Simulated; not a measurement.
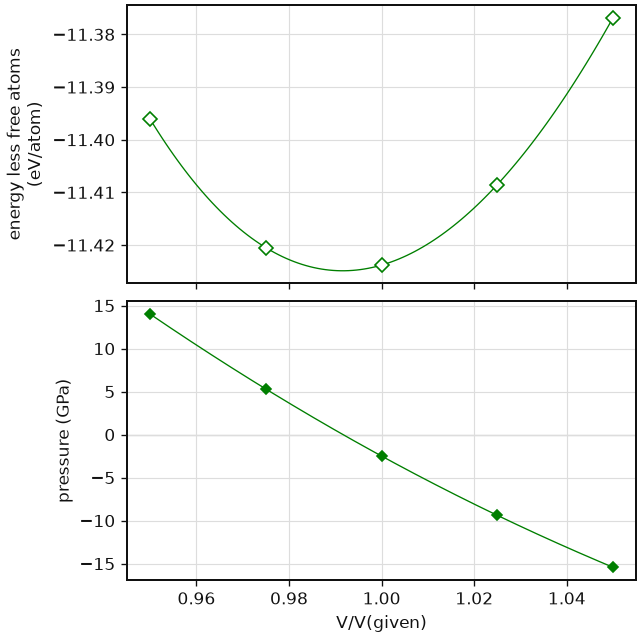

Computed with an electronic-structure code: periodic Kohn-Sham DFT of a crystal at fixed atoms, scaled to the stated factor times the given cell; pressure positive in compression, energy less spherical unpolarised free atoms. Level: PBE.

- method: all-electron LAPW
- relativity: scalar
- k mesh: 14×14×14
- occupations: Fermi–Dirac
- smearing width: 0.03 eV
- basis error target: 1 (meV/atom)
- nucleus: Gaussian

Cell as given: a = 2.767 Å, b = 2.767 Å, c = 2.767 Å, α = 109.47°, β = 109.47°, γ = 109.47°; 1 atom.

Caption: Energy less free atoms and pressure against V/V(given) for W, space group Im-3m (No. 229).

V(given) is 16.30 Å³/atom.

A third-order Birch–Murnaghan fit gives V0 = 16.16 Å³/atom, B0 = 302 GPa and B′ = 4.0. The energy less free atoms is −11.3961 eV/atom at V/V(given) 0.950 and −11.3768 eV/atom at 1.050; the lowest computed point is at V/V(given) 1.000 (−11.4238 eV/atom). The pressure falls from 14.0 GPa at V/V(given) 0.950 to −15.4 GPa at 1.050, and changes sign near 0.992.

Caveats: no spin-orbit coupling on heavy atoms.

Timing: 5 timed runs behind this needed 11 to 15 s of wall time each (median 12 s), on one thread (processor not recorded). The program was a development build.
